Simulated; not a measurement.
Input file:

```
crystal:
  lattice:
    - [-4.2227547144, -4.2227547144, 0.0]
    - [4.2227547144, -4.2227547144, 0.0]
    - [0.0, 0.0, 10.8957551226]
  atoms:
    - { symbol: Al, position: [0.25, 0.25, 0.25] }
    - { symbol: Al, position: [0.25, 0.75, 0.75] }
    - { symbol: Al, position: [0.75, 0.75, 0.25] }
    - { symbol: Al, position: [0.75, 0.25, 0.75] }
    - { symbol: Al, position: [0.25, 0.75, 0.25] }
    - { symbol: Al, position: [0.25, 0.25, 0.75] }
    - { symbol: Al, position: [0.75, 0.25, 0.25] }
    - { symbol: Al, position: [0.75, 0.75, 0.75] }
    - { symbol: Eu, position: [0.5, 0.5, 0.0], spin: 7.42 }
    - { symbol: Eu, position: [0.5, 0.0, 0.5], spin: 7.42 }
    - { symbol: Eu, position: [1.0, 0.0, 0.0], spin: 7.42 }
    - { symbol: Eu, position: [1.0, 0.5, 0.5], spin: 7.42 }
    - { symbol: Ga, position: [0.0, 0.5, 0.1125410637] }
    - { symbol: Ga, position: [0.0, 0.0, 0.6125410637] }
    - { symbol: Ga, position: [0.5, 0.0, 0.1125410637] }
    - { symbol: Ga, position: [0.5, 0.5, 0.6125410637] }
    - { symbol: Ga, position: [0.0, 0.5, 0.8874589363] }
    - { symbol: Ga, position: [0.0, 0.0, 0.3874589363] }
    - { symbol: Ga, position: [0.5, 0.0, 0.8874589363] }
    - { symbol: Ga, position: [0.5, 0.5, 0.3874589363] }
basis:
  ecutwfc: 420
  xc_grid: 2
kpoints:
  mp_grid: { grid: [4, 4, 2], shift: [0.5, 0.5, 0.5] }
hamiltonian:
  xc: pbesol
scf:
  occupations: { method: gaussian, width: 0.05 }
  lower_state_search: "off"
output:
  forces: true
  stress: true
  eigenvalues: true
  populations: true
  hubbard: { sites: [{ species: Eu, l: f }] }
  write_density: true
  write_potential: true
  elf: true
  volumetric_format: npy
magnetization:
  spin_polarized: true
```

Run with:

```sh
dft run input.yaml --threads 8 --pin off --max-ram 14336MiB --backend cpu --events-out ev --progress --plain --runs-dir out
```

Space group I4/mmm; a structure from a database of computed crystals, not necessarily the ambient phase; no Hubbard U on the f states and no spin–orbit coupling; spin-polarised.

The calculation used an electronic-structure code, DFT PBEsol, scalar-relativistic, plane waves, PAW.

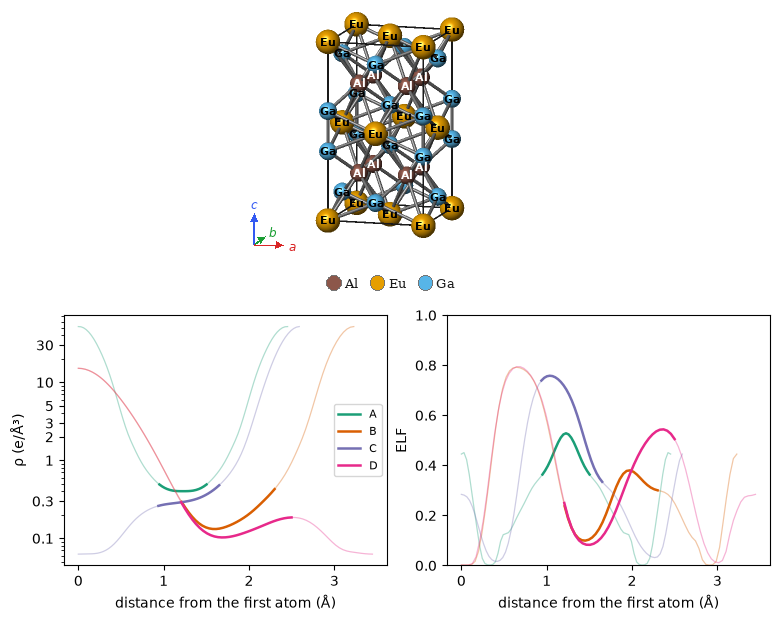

EuAl$_{2}$Ga$_{2}$. Valence electron density and ELF along straight lines between neighbouring atoms. Thin, pale parts lie inside the atomic spheres. The structure is drawn too.

Core electrons are frozen (PAW), and the valence fields are smoothed inside the atomic spheres.

> Which curve belongs to which contact (Al–Ga, Eu–Al, Eu–Ga and Ga–Ga)? The first atom named is at distance zero.

Curve A: Ga–Ga (2.45 Å): the density is about 0.4 e/Å³ at the midpoint; the ELF reaches about 0.55 near the midpoint. Curve B: Eu–Ga (3.23 Å): ρ is about 0.13 e/Å³ halfway; the ELF is about 0.15 at the midpoint (no shared electron pair shows on this line). Curve C: Al–Ga (2.59 Å): the density is about 0.3 e/Å³ at the midpoint; the ELF peaks at about 0.75 between the atoms. Curve D: Eu–Al (3.45 Å): the density is about 0.1 e/Å³ at the midpoint; the ELF peaks at about 0.55 in the valence shell of Al, 1.1 Å from its nucleus, and drops to about 0.10 between the two atoms (no localised pair shows between them).

The PBEsol single point behind this (20 atoms in its input) took 7 s on 8 threads of Arm Neoverse V1, with a peak memory of 1.5 GiB. The host was shared, and the program was a development build.
